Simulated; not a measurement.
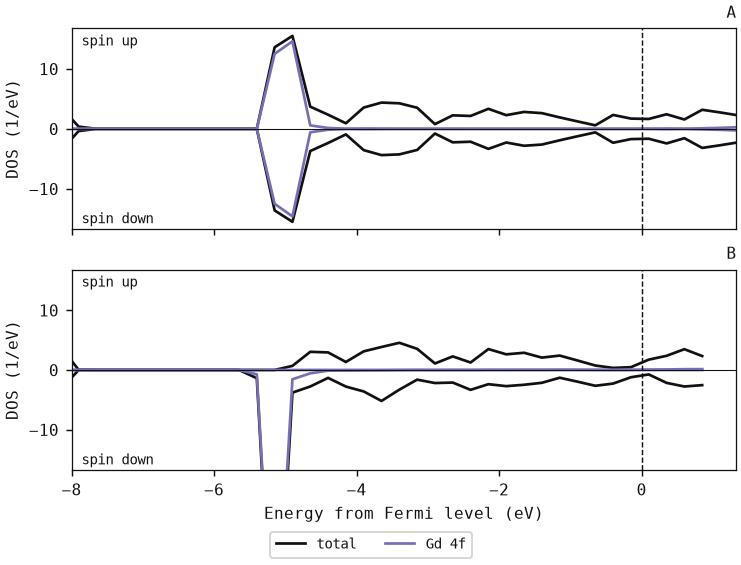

Spin-resolved densities of states of GdMnSi, space group P4/nmm, 6 atoms in the cell, a database entry, rescaled, in two magnetic states on the same cell (spin down negative; each from its own Fermi level). Computed with an electronic-structure code: DFT with r2SCAN, PAW plane waves, spin-polarised, 6×6×4 k mesh, 500 eV cutoff, Fermi-Dirac smearing of 0.1 eV.

### Which panel is which state: ferrimagnetic and antiferromagnetic?

A is antiferromagnetic (net moment 0.0 μB, local moments 22.8 μB in all, metal); B is ferrimagnetic (net moment 15.6 μB, local moments 23.4 μB in all, metal). Unequal spin channels mark a net moment; equal ones mean that moments cancel or are absent.

### Which of these states is lowest in energy?

The ferrimagnetic one; the antiferromagnetic state lies 37 meV an atom higher. Other orders weren't compared here.

The atoms aren't at rest in this cell (largest force 0.3 eV/Å), so the relaxed material can differ. Spin-orbit coupling is left out, which matters for Gd.

Of two timed runs behind this (inputs of 6 atoms), the shorter took 3.8 min of wall time and the longer 6.4 min, on one thread (processor not recorded). The program was a development build.
